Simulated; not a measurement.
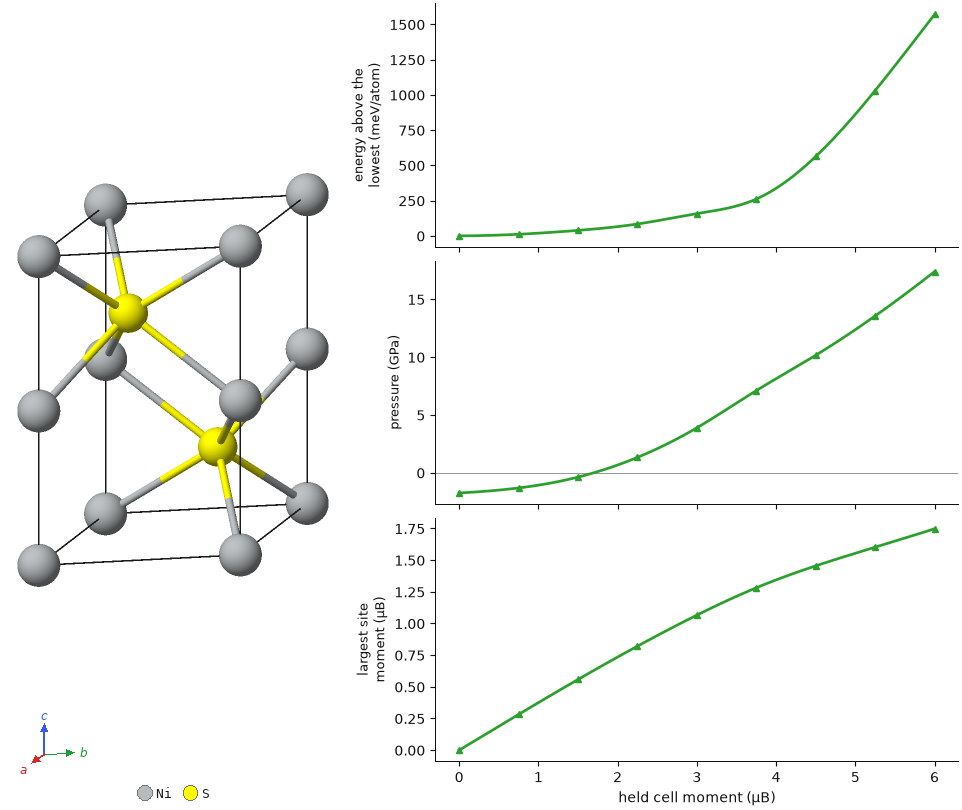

The picture above shows the energy above the lowest, pressure and largest site moment against held cell moment for NiS, space group P6_3/mmc (No. 194). The conventional cell is drawn beside the plot.

Starting cell:
```
CELL_PARAMETERS angstrom
3.42500 0.00000 0.00000
-1.71250 2.96614 0.00000
0.00000 0.00000 5.34000
ATOMIC_POSITIONS crystal
Ni 0.00000 0.00000 0.00000
Ni 0.00000 0.00000 0.50000
S 0.33333 0.66667 0.25000
S 0.66667 0.33333 0.75000
```

Calculation: fixed-spin-moment curve at fixed atoms: the total collinear moment of the cell is held, energies count from the lowest point of the curve, pressure is positive in compression; plane-wave DFT of a periodic cell. Level: PBE, collinear spin.

- cell charge: 0 e
- exact exchange fraction: 0
- potentials: PAW default
- wave cutoff: 420 eV
- k mesh: 12x12x8
- occupation rule: Gaussian
- occupation width: 0.1 eV

What does the energy above the lowest do across the range?

It rises from 0 meV/atom at held cell moment 0.00 μB to 1571 meV/atom at 6.00 μB.

What does the pressure do across the range?

It rises from −1.8 GPa at held cell moment 0.00 μB to 17.4 GPa at 6.00 μB, and changes sign near 1.67 μB.

What does the largest site moment do across the range?

It rises from 0.000 μB at held cell moment 0.00 μB to 1.748 μB at 6.00 μB.

Limits of the calculation: one run started without moments.

Timing: 9 timed runs behind this (PBE single point; inputs of 4 atoms) took 4.7 to 11 s of wall time each (median 9.1 s), on one thread of Intel Xeon Platinum 8581C (Emerald Rapids). Launch command: `dft run input.yaml --threads 1 --pin off --max-ram 2560MiB --backend cpu --events-out ev --progress --plain --runs-dir out`. The hosts were shared with other jobs. The program was a development build.
